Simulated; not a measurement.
# Single-point calculation, with input and output: MnSn2 (part 2 of 2)

Continued. System: MnSn2 (I4/mcm, 6 atoms in the cell). Method: DFT r2SCAN, scalar-relativistic, plane waves, PAW, spin-polarised; cutoff 500 eV, 8×8×8 k-mesh, Gaussian smearing of 0.1 eV, collinear spins. The structure derives from an entry of the Crystallography Open Database. It belongs to a series of runs on one base structure; here: small parallel starting moments.

```
this state was not tested for a lower state beside it, because the mixer in use, unlike msr1, does not test its closes by its own steps (another_mixer; see scf.mixing.algorithm and scf.lower_state_search)
SCF converged after 29 iterations
Magnetization: 5.5423 μB (45.7711 up, 40.2289 down)
Absolute magnetization: 7.6120 μB (∫|ρ↑−ρ↓|, with the PAW one-centre terms)
Spin contamination: 0.8211 ħ² per cell (⟨S²⟩ above its minimum at these occupations)
Per-site moments (μB) at R_I (Å): [(3.203064518614448, 1.11890625), (3.203064518614448, 1.11890625), (-0.12332787850866007, 1.1734237188262782), (-0.12332787850866057, 1.1734237188262782), (-0.12332787850866027, 1.1734237188262777), (-0.12332787850866023, 1.1734237188262782)]
Free energy (F): -31962.236547 eV
Harris-Foulkes:  -31962.236547 eV  (|F-HF|=9.42e-9)
Internal energy: -31962.220110 eV  (E = F + TS)
E sigma→0 (E₀):  -31962.228329 eV
Entropy (-TS):   -0.016437 eV (-2.740 meV/atom)
Fermi energy:    13.849424 eV
--- Per-component energies (eV) ---
  E_band       = -736.698536
  E_kinetic    = 1361.239328
  E_local      = -7148.683152  (includes V_loc(G=0)·N_el)
  E_nonlocal   = 366.566052
  E_hartree    = 3741.382108
  E_xc         = -1718.222114
  E_vxc        = -741.813388  (∫ρ·V_xc dr)
  E_paw        = -19270.509997  (= ΣΔE_a)
  E_vpaw       = -2105.547351  (= ΣTr[D̂ρ^β])
  E_aug_tail   = -0.000010  (compensation charges beyond the density's cutoff)
  E_vtau       = 48.773484  (kinetic-family band-sum trace: ∫τ·v_τ [+ j·A + Jᵃ·Aᵃ] dr)
  E_ewald      = -9296.367519
  E_core_change = 2.375193  (= ΣΔE_core)
  E_smearing   = -0.016437  (= −TS)
  E_closure    = -0.000000  (closes the sum)
  Σ components = -31962.236547   (vs F -31962.236547, Δ=0.00e0)
--- Forces (eV/Å), atoms counted from 1 ---
  atom   1  Mn    -0.00000000     0.00000000     0.00000000
  atom   2  Mn     0.00000000     0.00000000    -0.00000000
  atom   3  Sn     0.23569567     0.23569567     0.00000000
  atom   4  Sn    -0.23569567     0.23569567    -0.00000000
  atom   5  Sn    -0.23569567    -0.23569567    -0.00000000
  atom   6  Sn     0.23569567    -0.23569567     0.00000000
  max |Σ_I F_I| component: 5.55e-17 eV/Å
--- Stress (GPa, compression-positive) ---
        2.116125       0.000000       0.000000
        0.000000       2.116125      -0.000000
        0.000000       0.000000       0.897329
  P = ⅓ Tr σ = 1.7099 GPa (17.099 kbar)
--- Band table (eV; the first three rows and the last of 118) ---
  k-point 0 ↑: bands = ["-70.3282", "-70.3121", "-37.9230", "-37.9230", "-37.9070", "-37.9070", "-37.6993", "-37.5403", "-8.4190", "-8.3963", "-8.3763", "-8.3705", "-8.3498", "-8.3498", "-8.3492", "-8.3492", "-8.3026", "-8.2718", "-8.2385", "-8.2385", "-8.2372", "-8.2197", "-8.2184", "-8.2157", "-8.2157", "-8.1613", "-8.1570", "-8.1570", "1.8537", "7.1520", "8.2802", "8.2802", "10.0122", "10.0122", "10.1083", "10.4892", "10.5031", "10.5336", "11.3880", "11.5355", "11.5866", "11.5866", "11.9963", "12.0180", "12.0180", "12.1606", "13.2236", "13.5178", "13.5178", "13.7033", "16.7081", "18.2905", "18.4742"]
  k-point 1 ↑: bands = ["-70.3282", "-70.3121", "-37.9231", "-37.9230", "-37.9070", "-37.9070", "-37.6993", "-37.5403", "-8.4276", "-8.4033", "-8.3952", "-8.3722", "-8.3494", "-8.3462", "-8.3443", "-8.3265", "-8.2937", "-8.2698", "-8.2493", "-8.2435", "-8.2382", "-8.2158", "-8.2152", "-8.2120", "-8.2106", "-8.1746", "-8.1573", "-8.1473", "1.9697", "6.8501", "7.9982", "8.3237", "9.4965", "9.9769", "10.4364", "10.5136", "10.6704", "10.7451", "10.9023", "11.4263", "11.5380", "11.7152", "11.9279", "11.9929", "11.9943", "12.6412", "13.4071", "13.7478", "14.0650", "14.1536", "16.8423", "16.9771", "17.3402"]
  k-point 2 ↑: bands = ["-70.3282", "-70.3121", "-37.9232", "-37.9230", "-37.9070", "-37.9070", "-37.6994", "-37.5403", "-8.4472", "-8.4237", "-8.4066", "-8.3618", "-8.3489", "-8.3429", "-8.3388", "-8.3025", "-8.2901", "-8.2682", "-8.2523", "-8.2514", "-8.2379", "-8.2154", "-8.2144", "-8.2022", "-8.1955", "-8.1883", "-8.1573", "-8.1433", "2.3143", "5.9312", "7.6548", "8.4413", "9.4625", "9.9355", "10.2793", "10.3347", "10.6193", "10.9149", "11.1572", "11.1730", "11.2107", "11.5339", "11.9643", "11.9827", "11.9961", "13.3996", "13.8724", "14.6519", "14.7914", "15.1880", "16.2403", "16.7331", "17.3047"]
  k-point 58 ↓: bands = ["-65.8511", "-65.8306", "-33.4159", "-33.4159", "-33.3946", "-33.3946", "-33.3707", "-33.1649", "-8.5006", "-8.4808", "-8.4786", "-8.4156", "-8.3553", "-8.3553", "-8.3272", "-8.3272", "-8.3181", "-8.3181", "-8.3105", "-8.2821", "-8.2559", "-8.2309", "-8.2263", "-8.2091", "-8.2087", "-8.2087", "-8.1942", "-8.1942", "4.8890", "4.9153", "4.9153", "6.6404", "7.5004", "8.1426", "12.0071", "12.0071", "12.8131", "13.5673", "13.9036", "14.0395", "15.1148", "15.2735", "15.4373", "15.9849", "15.9849", "16.6367", "16.6865", "16.6865", "17.8460", "17.9498", "17.9498", "18.9625", "18.9625"]
--- Löwdin populations: 6 sites ---
  site symbol       q [e]    m [muB]
     0     Mn     14.4039     3.3611
     1     Mn     14.4039     3.3611
     2     Sn     14.1953    -0.2842
     3     Sn     14.1953    -0.2842
     4     Sn     14.1953    -0.2842
     5     Sn     14.1953    -0.2842
  spilling = 0.004779 (of n_electrons = 86.000000)
```

### File populations.tsv
```
# site	symbol	l	j	q_up	q_dn
# orbitals = lowdin
# n_electrons = 86.000000
# spilling = 0.004779
0	Mn	0_3S	-	0.998814	0.999051
0	Mn	0_4S	-	0.278639	0.250864
0	Mn	1_3P	-	2.997558	2.997818
0	Mn	2_3D	-	4.607471	1.273646
1	Mn	0_3S	-	0.998814	0.999051
1	Mn	0_4S	-	0.278639	0.250864
1	Mn	1_3P	-	2.997558	2.997818
1	Mn	2_3D	-	4.607471	1.273646
2	Sn	0_5S	-	0.764261	0.792135
2	Sn	1_5P	-	1.194402	1.451845
2	Sn	2_4D	-	4.996898	4.995775
3	Sn	0_5S	-	0.764261	0.792135
3	Sn	1_5P	-	1.194402	1.451845
3	Sn	2_4D	-	4.996898	4.995775
4	Sn	0_5S	-	0.764261	0.792135
4	Sn	1_5P	-	1.194402	1.451845
4	Sn	2_4D	-	4.996898	4.995775
5	Sn	0_5S	-	0.764261	0.792135
5	Sn	1_5P	-	1.194402	1.451845
5	Sn	2_4D	-	4.996898	4.995775
```

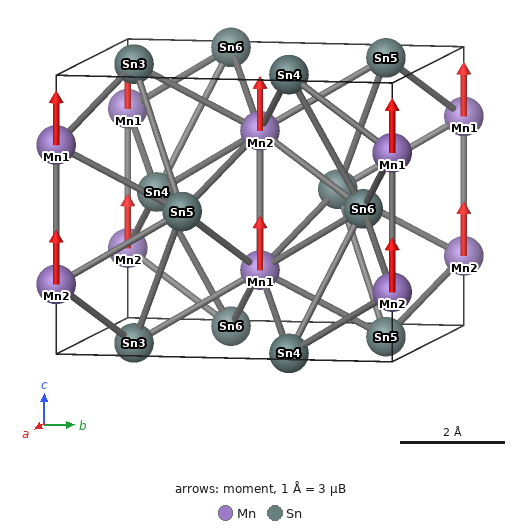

Magnetic moments of the sites as red arrows (ball-and-stick view of the cell 2 times as large as that of the calculation, set on its symmetry axes, seen slightly off an axis; atoms are numbered from 1 in the order of the input); small moments hardly show. The run is collinear, so the axis drawn is arbitrary. Site moments: Mn1, Mn2 (3.20 μB); all 4 Sn atoms (−0.12 μB). They are counted near the atoms and needn't add up to the moment of the cell.

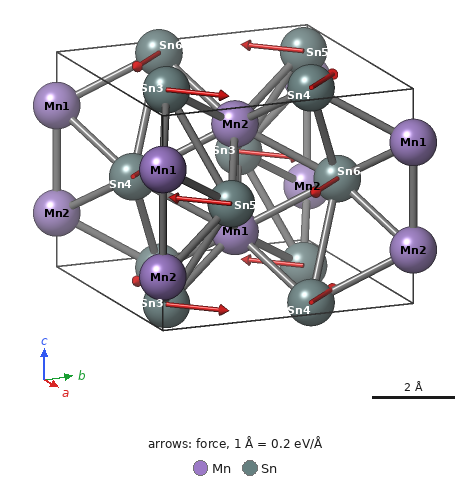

Forces on the atoms as red arrows (ball-and-stick view of the cell 2 times as large as that of the calculation, set on its symmetry axes, seen slightly off an axis; atoms are numbered from 1 in the order of the input). The largest act on all 4 Sn atoms (0.33 eV/Å). The geometry is not a stationary point of this energy.

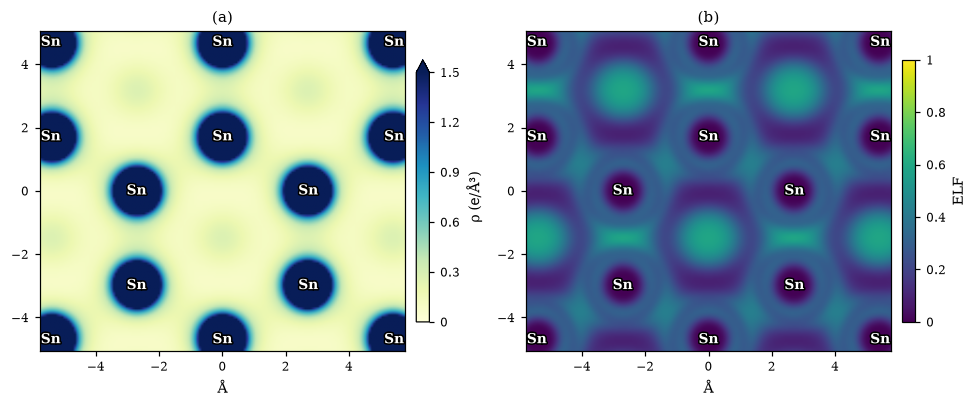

(a) valence pseudo-density; (b) ELF on the (11̄0) plane of the conventional cell. Sn–Sn (2.99 Å): the density is about 0.27 e/Å³ at the midpoint; the ELF is about 0.60 at the midpoint, which marks metallic bonding. Sn–Sn (3.21 Å): the density is about 0.2 e/Å³ at the midpoint; the ELF is about 0.45 at the midpoint, as expected for nearly free electrons, as in a simple metal. Away from the nuclei the density in this plane falls to 0.08 e/Å³ at its lowest. The plotted fields are those of the smooth pseudo-waves, so they aren't physical inside the PAW spheres.

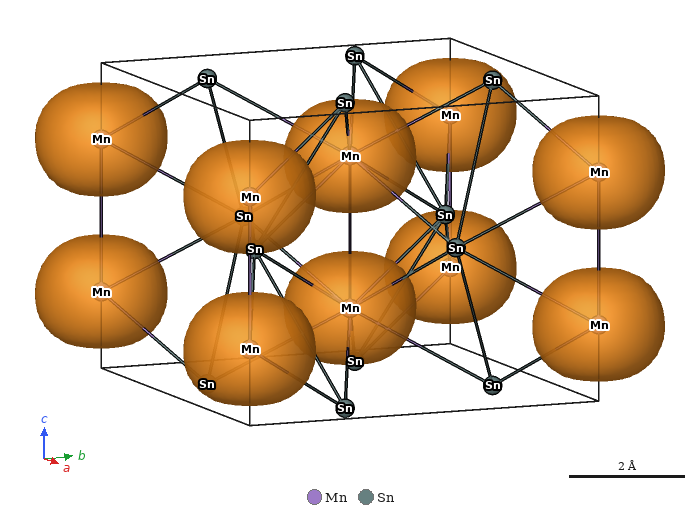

Isosurface of the spin density (up minus down) at +0.06 e/Å³ (orange), seen slightly off an axis. Sticks mark near contacts. The outline is the cell set on symmetry axes. The cell of the calculation (6 atoms) carries 5.5 μB net.

This output came from the following input.

### The input
```yaml
crystal:
  lattice:
    - [-3.323, 3.323, 2.7125]
    - [3.323, -3.323, 2.7125]
    - [3.323, 3.323, -2.7125]
  atoms:
    - { symbol: Mn, position: [0.75, 0.75, 0.0], spin: 0.5 }
    - { symbol: Mn, position: [0.25, 0.25, 0.0], spin: 0.5 }
    - { symbol: Sn, position: [0.159, 0.659, 0.818] }
    - { symbol: Sn, position: [0.659, 0.841, 0.5] }
    - { symbol: Sn, position: [0.841, 0.341, 0.182] }
    - { symbol: Sn, position: [0.341, 0.159, 0.5] }
basis:
  ecutwfc: 500
kpoints:
  mp_grid: { grid: [8, 8, 8] }
hamiltonian:
  xc: r2scan
scf:
  occupations: { method: gaussian, width: 0.1 }
  lower_state_search: "off"
output:
  forces: true
  stress: true
  eigenvalues: true
  populations: true
  write_density: true
  write_potential: true
  elf: true
  volumetric_format: npy
magnetization:
  spin_polarized: true
```

Launched with:
```bash
dft run input.yaml --threads 1 --pin off --max-ram 2560MiB --backend cpu --events-out ev --progress --plain --runs-dir out
```

### Results in brief

```tsv
quantity	value
outcome	converged
space group (tolerance 0.01 Å)	I4/mcm (140)
electrons treated	86
free energy	−31962.2365 eV
Fermi energy	13.849 eV
gap on the k-point mesh	none (metallic)
net moment of the cell	5.54 μB
integrated absolute moment	7.61 μB
pressure	1.71 GPa
largest force (length of the vector)	0.333 eV/Å
hardware	1 thread of Intel Xeon @ 2.50GHz (Skylake/Cascade Lake), 189 GiB of memory available, shared host
wall time	11 min
peak memory	1.1 GiB
```

The electronic state found may not be the lowest one. The program warns: no lower state was ruled out.
